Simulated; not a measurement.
## A series of single points on Si

System: Si (P2₁/m, 12 atoms in the cell).
Method: DFT LDA, scalar-relativistic, plane waves, PAW, PAW set soft_1, no spin polarisation.

The 7 runs differ only in the geometry, by a strain of the cell at fixed fractional positions. Against run 4, the strain is εxx = η, εxy = 0.11 η and εyy = η. The structure derives from a Materials Project entry.

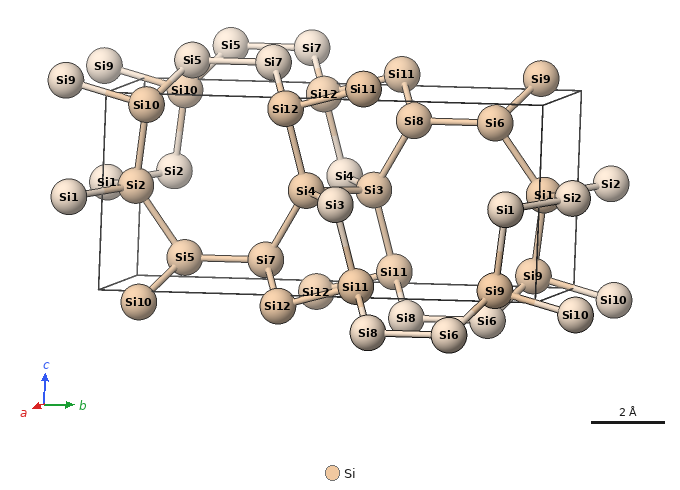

Figure 1. The structure of run 4 (ball-and-stick view of the cell of the calculation, set on other vectors, seen slightly off an axis; neighbours outside the cell are drawn fainter; atoms are numbered from 1 in the order of the input). An atom can appear more than once, as a periodic image.

**Input of run 4**
```yaml
crystal:
  lattice:
    - [2.5694712827, -5.7338287353, 0.0]
    - [1.3723376483, 5.3064036705, 0.0]
    - [0.0, 0.0, 12.5702440454]
  atoms:
    - { symbol: Si, position: [0.7570666288, 0.2429333712, 0.9449750226] }
    - { symbol: Si, position: [0.2429333712, 0.7570666288, 0.0550249774] }
    - { symbol: Si, position: [0.7570666288, 0.2429333712, 0.5550249774] }
    - { symbol: Si, position: [0.2429333712, 0.7570666288, 0.4449750226] }
    - { symbol: Si, position: [0.4287015211, 0.5712984789, 0.1572276936] }
    - { symbol: Si, position: [0.5712984789, 0.4287015211, 0.8427723064] }
    - { symbol: Si, position: [0.4287015211, 0.5712984789, 0.3427723064] }
    - { symbol: Si, position: [0.5712984789, 0.4287015211, 0.6572276936] }
    - { symbol: Si, position: [0.9711041075, 0.0288958925, 0.9092746508] }
    - { symbol: Si, position: [0.0288958925, 0.9711041075, 0.0907253492] }
    - { symbol: Si, position: [0.9711041075, 0.0288958925, 0.5907253492] }
    - { symbol: Si, position: [0.0288958925, 0.9711041075, 0.4092746508] }
basis:
  ecutwfc: 420
kpoints:
  mp_grid: { grid: [10, 10, 4] }
hamiltonian:
  xc: lda
  pseudopotentials: { kind: paw, paw: { folder: soft_1 } }
scf:
  occupations: { method: gaussian, width: 0.03 }
output:
  forces: true
  stress: true
  eigenvalues: true
```

Command:
```bash
dft run input.yaml --threads 4 --pin off --max-ram 8192MiB --backend cpu --events-out ev --progress --plain --runs-dir out
```

Run 5 differs from it as follows:
```diff
-    - [2.5694712827, -5.7338287353, 0.0]
-    - [1.3723376483, 5.3064036705, 0.0]
+    - [2.6407087935, -5.9333510077, 0.0]
+    - [1.4435751591, 5.5059259429, 0.0]
```

**Results, with one run withheld**

```csv
run,strain parameter η (%),"free energy per atom, from the lowest run given (meV)",pressure (GPa)
1,−10.9724,300.05,23.47
2,−7.3149,89.92,11.08
3,−3.6575,0.00,2.30
4,0.0000,3.05,−3.74
5,3.6575,?,?
6,7.3149,196.63,−10.10
7,10.9724,350.58,−11.40
```

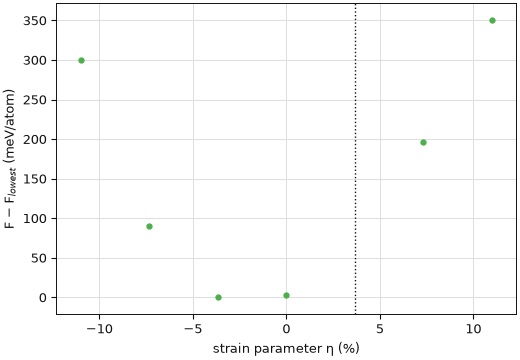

Figure 2. Free energy per atom of the runs given; the dotted line marks run 5.

Fit the runs given and predict run 5.

A cubic polynomial in the coordinate, fitted to the 6 runs given, misses them by at most 1.84 meV per atom. With x = η + 0.6096, it reads F = −4.4854 + 7.9031 x + 2.8205 x² − 0.074372 x³ (meV per atom). At run 5 it gives 74.82 meV per atom, and the run itself gives 75.31. The fit has its minimum at η = −1.9405 %.

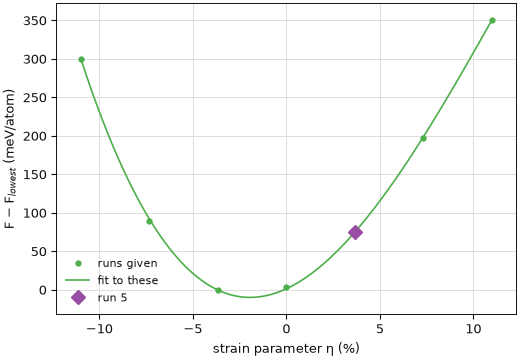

Figure 3. The fit and the withheld run.

**Output, shortened to warnings, some set-up lines, iterations and results (run 5)**
```
Warning: [file] the record states the generating functional pbe (its physics header spells it `PBE`), which answers neither for hamiltonian.xc's functional nor for the lda family's — results may be inconsistent (PPs are generated against a specific XC)
Basis set: ecut = 420 eV, 5691 PW (Γ)
Symmetry: 4 space group operations
k-points: 156 of 400
Initial density: superposition of atomic densities (chi_scale 0.1, normalization cell)
[...]
SCF iter   1: F=—  HF=-7300.551362 eV  |F-HF|=—  |Δ(HF+E_count)|=         —  Δρ=3.80e-2  dr2=4.87e0  ethr=3.10e-3  ⟨swp⟩=8.8  Hψ=33985  notcnv=0  defer=31
SCF iter   2: F=—  HF=-7299.513717 eV  |F-HF|=—  |Δ(HF+E_count)|=    1.04e0  Δρ=2.07e-2  dr2=1.48e0  ethr=3.10e-3  ⟨swp⟩=3.1  Hψ=10802  notcnv=0  defer=891
SCF iter   3: F=—  HF=-7299.067603 eV  |F-HF|=—  |Δ(HF+E_count)|=   4.46e-1  Δρ=1.94e-3  dr2=2.25e-2  ethr=3.08e-3  ⟨swp⟩=2.9  Hψ=9061  notcnv=0  defer=894
SCF iter   4: F=—  HF=-7299.068548 eV  |F-HF|=—  |Δ(HF+E_count)|=   9.44e-4  Δρ=6.07e-4  dr2=3.30e-3  ethr=4.68e-5  ⟨swp⟩=2.9  Hψ=8915  notcnv=0  defer=907
SCF iter   5: F=—  HF=-7299.069049 eV  |F-HF|=—  |Δ(HF+E_count)|=   5.01e-4  Δρ=1.93e-4  dr2=3.58e-4  ethr=6.87e-6  ⟨swp⟩=2.5  Hψ=7729  notcnv=0  defer=907
SCF iter   6: F=—  HF=-7299.069204 eV  |F-HF|=—  |Δ(HF+E_count)|=   1.55e-4  Δρ=5.27e-5  dr2=1.54e-5  ethr=7.46e-7  ⟨swp⟩=2.2  Hψ=7145  notcnv=0  defer=907
SCF iter   7: F=—  HF=-7299.069191 eV  |F-HF|=—  |Δ(HF+E_count)|=   1.31e-5  Δρ=1.35e-5  dr2=1.10e-6  ethr=3.20e-8  ⟨swp⟩=2.3  Hψ=8544  notcnv=0  defer=907
SCF iter   8: F=—  HF=-7299.069191 eV  |F-HF|=—  |Δ(HF+E_count)|=   6.59e-7  Δρ=4.02e-6  dr2=1.21e-7  ethr=2.08e-10  ⟨swp⟩=16.2  Hψ=38301  notcnv=0
SCF iter   9: F=-7299.069191 eV  HF=-7299.069191 eV  |F-HF|=5.30e-10  |Δ(HF+E_count)|=   9.65e-9  Δρ=7.91e-7  dr2=3.37e-9  ethr=2.08e-10  ⟨swp⟩=4.9  Hψ=17844  notcnv=0
SCF 1 converged in 9 iterations: F = -7299.069191 eV  dr2 = 3.37e-9
SCF converged after 9 iterations
Free energy (F): -7299.069191 eV
Harris-Foulkes:  -7299.069191 eV  (|F-HF|=5.30e-10)
Internal energy: -7299.068956 eV  (E = F + TS)
E sigma→0 (E₀):  -7299.069073 eV
Entropy (-TS):   -0.000236 eV (-0.020 meV/atom)
Fermi energy:    4.279351 eV
--- Per-component energies (eV) ---
  E_band       = -24.058471
  E_kinetic    = 466.559544
  E_local      = -540.078927  (includes V_loc(G=0)·N_el)
  E_nonlocal   = 279.514031
  E_hartree    = 177.010430
  E_xc         = -660.986948
  E_vxc        = -562.376974  (∫ρ·V_xc dr)
  E_paw        = -5816.442000  (= ΣΔE_a)
  E_vpaw       = -21.696804  (= ΣTr[D̂ρ^β])
  E_aug_tail   = 0.000437  (compensation charges beyond the density's cutoff)
  E_ewald      = -1205.657491
  E_core_change = 1.011970  (= ΣΔE_core)
  E_smearing   = -0.000236  (= −TS)
  E_closure    = 0.000000  (closes the sum)
  Σ components = -7299.069191   (vs F -7299.069191, Δ=0.00e0)
--- Forces (eV/Å), atoms counted from 1 ---
  atom   1  Si    -0.10562092    -0.15047708     0.00276585
  atom   2  Si     0.10562092     0.15047708    -0.00276585
  atom   3  Si    -0.10562092    -0.15047708    -0.00276585
  atom   4  Si     0.10562092     0.15047708     0.00276585
  atom   5  Si     0.79999793     0.34526646    -0.39539371
  atom   6  Si    -0.79999793    -0.34526646     0.39539371
  atom   7  Si     0.79999793     0.34526646     0.39539371
  atom   8  Si    -0.79999793    -0.34526646    -0.39539371
  atom   9  Si     0.73944266     0.23154328     0.14630679
  atom  10  Si    -0.73944266    -0.23154328    -0.14630679
  atom  11  Si     0.73944266     0.23154328    -0.14630679
  atom  12  Si    -0.73944266    -0.23154328     0.14630679
  max |Σ_I F_I| component: 5.55e-16 eV/Å
--- Stress (GPa, compression-positive) ---
       -9.483589      10.299321       0.000000
       10.299321     -11.428283       0.000000
        0.000000       0.000000      -2.171308
  P = ⅓ Tr σ = -7.6944 GPa (-76.944 kbar)
```

The program warns: the PAW datasets were made with another functional.

Time and hardware: 7 timed runs behind this (LDA single point; inputs of 12 atoms) took 16 to 25 s of wall time each (median 21 s), on 4 threads of Arm Neoverse V2. The hosts were shared with other jobs. The program was a development build.
